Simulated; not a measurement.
# SnS: the cost of one run

Program: an electronic-structure code. Level of theory: DFT PBE+D3(BJ), scalar-relativistic, plane waves, PAW. These are calculated values, not measurements.

5 further runs of the same task are left out: 1 that didn't finish, 4 set aside as unsound or not needed.

### 1 The structure to begin with

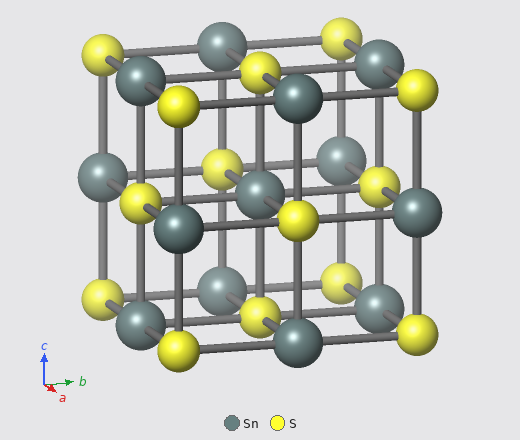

Start, viewed slightly off an axis; tin teal, sulfur yellow. Atoms on the faces are drawn again on the opposite ones. The cell drawn here is the conventional one.

Structure file:

```xyz
2
Lattice="0.0000 2.8838 2.8838 2.8838 0.0000 2.8838 2.8838 2.8838 0.0000" Properties=species:S:1:pos:R:3 pbc="T T T"
Sn    2.8838    2.8838    2.8838
S     0.0000    0.0000    0.0000
```

It is the result of an earlier relaxation at this level (volume 23.98 Å³/atom; gap on the mesh: 0.66 eV).

### 2 Relaxing at 7 GPa

At a set pressure the run lowers the enthalpy E + PV, so the energy alone may rise along the way.

Input file input.yaml:

```yaml
crystal:
  lattice:
    - [0.0, 2.8837995669, 2.8837995669]
    - [2.8837995669, 0.0, 2.8837995669]
    - [2.8837995669, 2.8837995669, 0.0]
  atoms:
    - { symbol: Sn, position: [0.5, 0.5, 0.5] }
    - { symbol: S, position: [0.0, 0.0, 0.0] }
basis:
  ecutwfc: 420
kpoints:
  mp_grid: { grid: [8, 8, 8] }
hamiltonian:
  xc: pbe
  dispersion: d3bj
scf:
  occupations: { method: fixed }
output:
  forces: true
  stress: true
  eigenvalues: true
relax:
  adjacent_minimum: "off"
  f_tol: 0.001
  max_steps: 60
  cell: { stress_tol: 0.02, p_target: 7.0 }
```

The run is started by

```bash
> dft run input.yaml --threads 1 --pin off --max-ram 3072MiB --backend cpu --events-out ev --progress --plain --runs-dir out
```

Q: Estimate wall time and peak memory on 1 thread of AMD EPYC 9R45 (Zen 5), shared host.

About 3.4 s, with a peak of 0.39 GiB.
